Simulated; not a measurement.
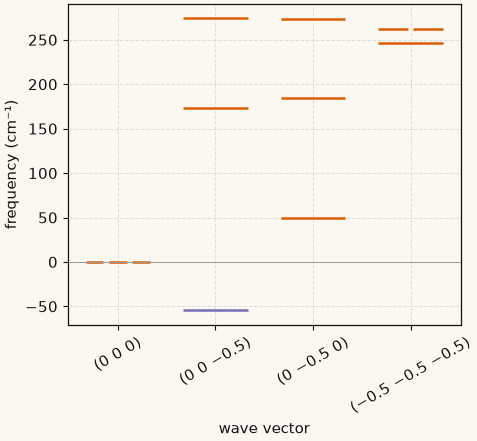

The figure shows the phonon frequencies at several wave vectors (in fractions of the reciprocal vectors of the given cell) for Cu, space group I4/mmm (No. 139). Imaginary frequencies are drawn as negative.

Starting cell:
```
CELL_PARAMETERS angstrom
-1.42783 1.42783 1.34131
1.42783 -1.42783 1.34131
1.42783 1.42783 -1.34131
ATOMIC_POSITIONS crystal
Cu 0.00000 0.00000 0.00000
```

Computed with an electronic-structure code: harmonic phonon frequencies at the irreducible points of a q mesh with atoms at rest in the given cell, q in fractions of the reciprocal cell vectors, no long-range term at q = 0, imaginary frequencies are negative, the first points where there are many; plane waves with PAW datasets. Level: LDA, no spin polarisation.

wave cutoff 420 eV; k mesh 24×24×24; occupations Fermi–Dirac; smearing width 0.15 eV; pressure 0 GPa; phonon method linear response; q mesh 2×2×2.

> Are there unstable modes?

One mode is imaginary at (0 0 −0.5), the softest at 54.6i cm⁻¹, so the structure is dynamically unstable.

> Where does the highest mode lie?

The highest mode among the wave vectors computed lies at 274.1 cm⁻¹, at (0 0 −0.5).

Limits of the calculation: levels loosely converged; metal sensitive to the k mesh; vibrations at or below zero.

The computed values:

```csv
at,frequency (cm⁻¹)
(0 0 0),0.0
(0 0 0),0.0
(0 0 0),0.0
(0 0 -0.5),-54.6
(0 0 -0.5),173.8
(0 0 -0.5),274.1
(0 -0.5 0),49.0
(0 -0.5 0),184.7
(0 -0.5 0),273.2
(-0.5 -0.5 -0.5),246.3
(-0.5 -0.5 -0.5),261.6
(-0.5 -0.5 -0.5),261.6
```

The LDA phonon run behind this took 4.1 min on one thread of Intel Xeon Platinum 8488C (Sapphire Rapids), with a peak memory of 1.8 GiB. Launch command: `dft run input.yaml --threads 1 --pin off --max-ram 3072MiB --backend cpu --events-out ev --progress --plain --runs-dir out`. The host was shared, and the program was a development build.
